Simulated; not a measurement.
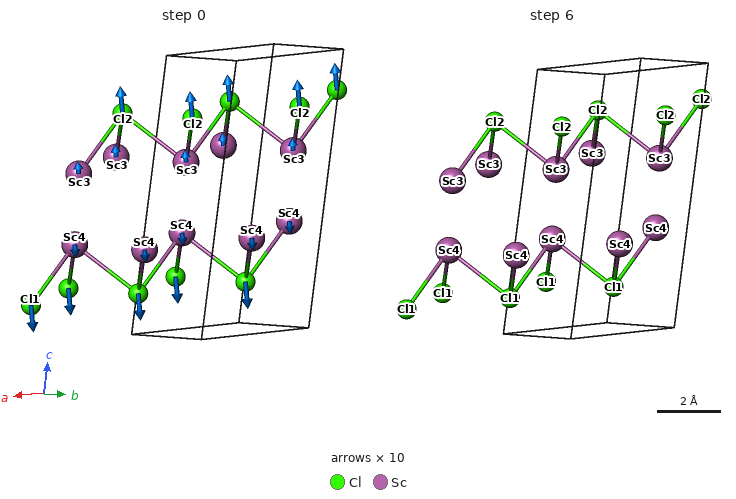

The structure of a crystal of ScCl (set up in R-3m) before (left) and after (right) a relaxation, at one scale. The blue arrows give the displacements (the part carried along by the change of the cell is left out), 10 times their true length.

Style: ball-and-stick. Shown: the cell of the calculation, repeated 2 × 1 × 1 with one cell outlined, from a free direction.

The start goes back to a measured structure.

Method: DFT, PAW plane waves, PBE.

Input file:
```yaml
crystal:
  lattice:
    - [3.520135, 0.0, 0.0]
    - [-1.760067, 3.04853, 0.0]
    - [-1.760067, 1.016177, 9.024165]
  atoms:
    - { symbol: Cl, position: [0.3914, 0.6086, 0.1742] }
    - { symbol: Cl, position: [0.6086, 0.3914, 0.8258] }
    - { symbol: Sc, position: [0.2137, 0.7863, 0.6411] }
    - { symbol: Sc, position: [0.7863, 0.2137, 0.3589] }
  symmetry: { tolerance: 0.0003 }
kpoints:
  mp_grid: { grid: [7, 7, 7], shift: [0, 0, 0] }
magnetization:
  spin_polarized: false
scf:
  occupations: { method: fermi_dirac }
  lower_state_search: "off"
hamiltonian:
  pseudopotentials: { kind: paw }
  xc: pbe
basis:
  ecutwfc: 420
  fft_grid_basis: typed
relax:
  max_steps: 60
  cell: { p_target: 5.0 }
output:
  forces: true
  stress: true
  eigenvalues: true
  bader: true
  populations: true
  elf: true
  write_potential: true
  volumetric_format: npy
  dos:
    e_range: [-12, 8]
    de: 0.05
    projected: { site_lists: { Cl: [Cl], Sc: [Sc] } }
  write_density: true
checkpoint:
  read: saved_state
```

Command:
```bash
dft run input.yaml --threads 2 --pin off --max-ram 2560MiB --backend cpu --events-out ev --progress --plain --runs-dir out
```

What changed between the two?

The largest moves relative to the cell, 0.089 Å, are those of Cl1 and Cl2. Cl1 goes along [−1 1 −3]. By element the largest moves are Cl 0.089 Å, Sc 0.041 Å. The volume changes by −11.7 %, with a = b 3.520 → 3.396 Å (−3.5 %), c 9.250 → 8.783 Å (−5.1 %), α 79.0° → 78.9°, β 101.0° → 101.1°. Among the contacts that change: Sc3–Sc3 3.520 → 3.396 Å, Sc3–Sc4 3.258 → 3.176 Å, Cl1–Sc4 2.628 → 2.549 Å. The space group stays R-3m (No. 166). After 5 accepted moves (6 points after the start) the energy has risen by 0.139 eV per cell of the calculation. With the target pressure of 5 GPa, the enthalpy E + pV changes by −0.215 eV per cell of the calculation. Largest force component: 0.42 eV/Å at the start, 0.0019 eV/Å at the end. Pressure: −1.09 GPa at the start and 4.99 GPa at the end. At 1 point the geometry stayed and the basis and grid were re-selected for the new cell (energy shift of 0.9 meV per cell of the calculation at most each time).

Time and hardware: the run behind this (4 atoms in its input) needed 31 s on 2 threads of Arm Neoverse V2, with a peak memory of 0.42 GiB. The host was shared with other jobs. The program was a development build.
